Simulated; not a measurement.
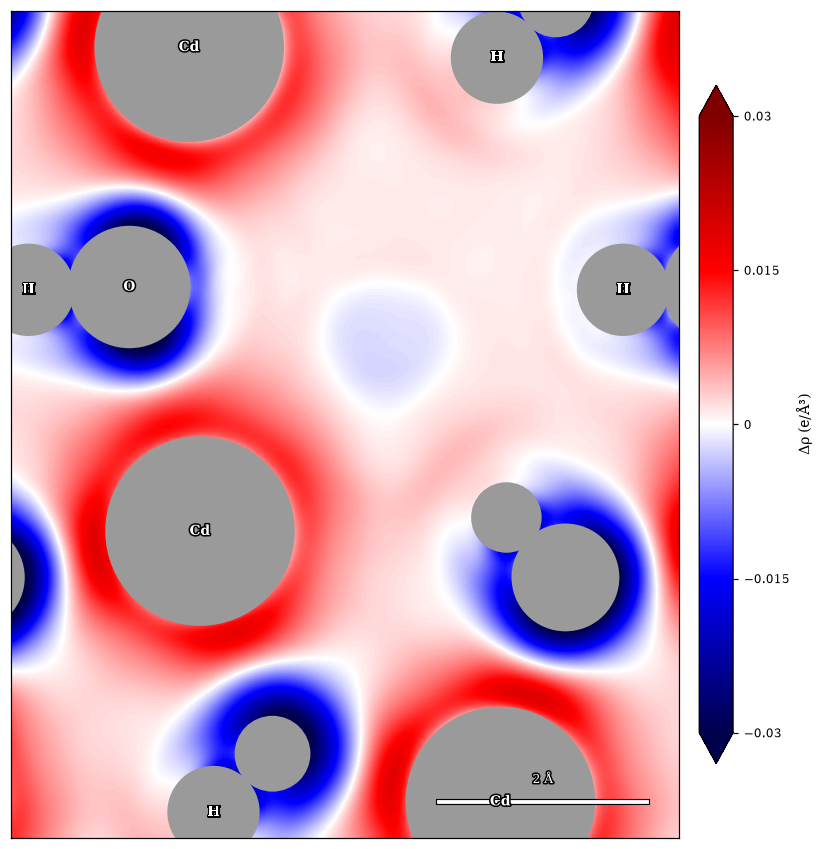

CdH₂O₂: difference of two self-consistent densities at the same geometry, ρ(PBEsol) − ρ(r2SCAN), on the (101) plane of the conventional cell. Grey discs cover the cores, where the PAW densities can't be compared. Cores are masked to 0.9 Å (Cd), 0.4 Å (H) and 0.6 Å (O).

Space group P1. The cell comes from a database of computed structures, not from a measurement.

Both runs: unnamed code, scalar-relativistic, plane waves and PAW, cutoffs of 420 and 500 eV, same k-points and PAW files (made with PBE).

How does the change of level move the electrons?

Against r2SCAN, and outside the masked cores, the largest gain, 0.019 e/Å³, lies 1.0 Å from a cadmium nucleus and 1.2 Å from an oxygen one, and the largest loss lies at the edge of the masked core of O.
- Bader charges are Cd +1.34, H +0.57 and O −1.24 e with r2SCAN and Cd +1.24, H +0.57 and O −1.19 e with PBEsol.
- At this volume the pressure is −1 GPa with r2SCAN and 0 GPa with PBEsol.
- The gap on the mesh is 2.29 eV with r2SCAN and 1.63 eV with PBEsol.

Run times: 76 s (PBEsol) and 100 s (base cell), on 2 threads of Intel(R) Xeon(R) Platinum 8488C (Sapphire Rapids), with other jobs on the host.
